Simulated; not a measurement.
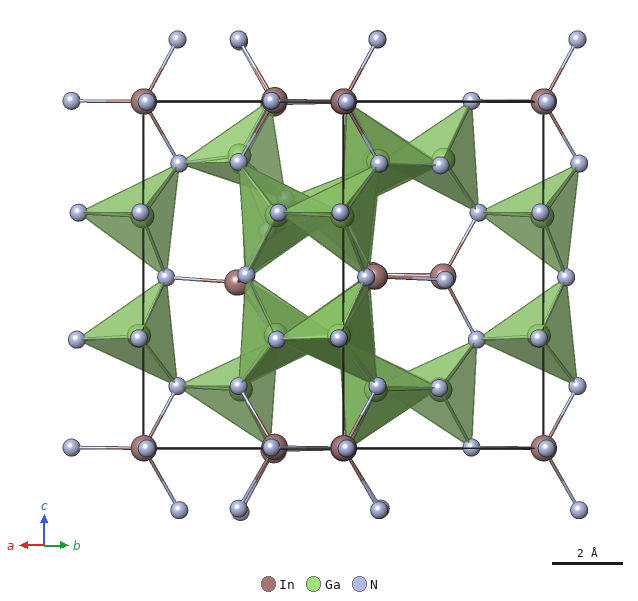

The figure gives a polyhedral picture of the atoms, viewed along [110]. The parallelepiped is the simulation cell. Some neighbours outside the box are added.

Cell dimensions are a = 7.91 Å, b = 7.91 Å, c = 10.02 Å, α = 90.00°, β = 90.00°, γ = 93.92°.

The composition is In8Ga16N25.

### Give the coordination environment of In.

Four N in a distorted tetrahedral arrangement at about 2.1 to 2.2 Å.

### What lies around Ga?

Four N in a distorted tetrahedral arrangement at about 1.9 to 2.0 Å.

### Describe the connectivity.

The bonds build a three-dimensional framework.

### Describe the polyhedral units and how they are joined.

The polyhedra are GaN4 tetrahedra; they share corners.

The initial geometry was a structure listed in the Materials Project, repeated into a supercell with a point defect put in. The atoms were relaxed in a fixed cell with the program, DFT PBE, scalar-relativistic, plane waves, PAW.

Run time: the PBE relaxation behind this (49 atoms in its input) took 21 min of wall time on 4 threads of Intel Xeon 6975P-C (Granite Rapids), with a peak memory of 3.7 GiB. The host was shared, so the time is rough. The program was a development build.
